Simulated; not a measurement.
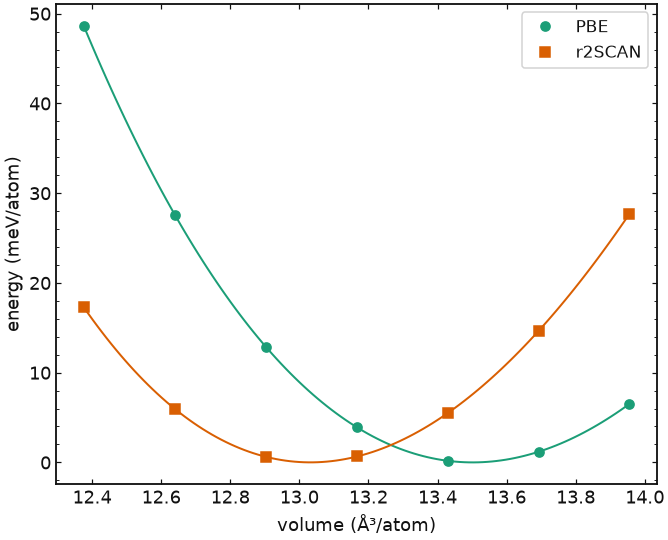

Plotted: energy against volume, with one curve for each functional, for Si₂Ni (space group Fm-3m).

How it was computed, with an electronic-structure code: plane-wave DFT, collinear spins; energies at scaled volumes of the given cell, shape and fractions fixed, counted from the fit's minimum, third-order Birch-Murnaghan fit. All runs: collinear spin.

```json
{"setting": "k mesh", "value": "9×9×9"}
{"setting": "occupations", "value": "Fermi–Dirac"}
{"setting": "smearing width", "value": "0.05 eV"}
{"setting": "potentials", "value": "built-in PAW"}
```

Settings that differ: PBE: density cutoff 1680 eV, wave cutoff 420 eV; r2SCAN: density cutoff 2000 eV, wave cutoff 500 eV.

### Order the curves by fitted equilibrium volume, smallest first.

r2SCAN 13.032, PBE 13.502 Å³/atom.

### Order the curves by fitted bulk modulus, smallest first.

PBE 144.5, r2SCAN 153.0 GPa.

Note: state may lie high (r2SCAN).

The computed values:

PBE:
| volume (Å³/atom) | energy (meV/atom) |
| --- | --- |
| 12.38 | 48.62 |
| 12.64 | 27.61 |
| 12.90 | 12.90 |
| 13.17 | 3.93 |
| 13.43 | 0.18 |
| 13.69 | 1.19 |
| 13.96 | 6.52 |

r2SCAN:
| volume (Å³/atom) | energy (meV/atom) |
| --- | --- |
| 12.38 | 17.31 |
| 12.64 | 5.94 |
| 12.90 | 0.64 |
| 13.17 | 0.67 |
| 13.43 | 5.47 |
| 13.69 | 14.61 |
| 13.96 | 27.70 |

Wall time of the runs with 3 atoms in the input: PBE single point (7 runs), 2.4 to 3 s each; r2SCAN single point (7 runs), 7.2 to 8.2 s each; PBE equation of state, 19 s; r2SCAN equation of state, 54 s. They ran on 2 threads of Arm Neoverse V1. This isn't a like-for-like benchmark. The hosts were shared, so the times are rough. The program was a development build.
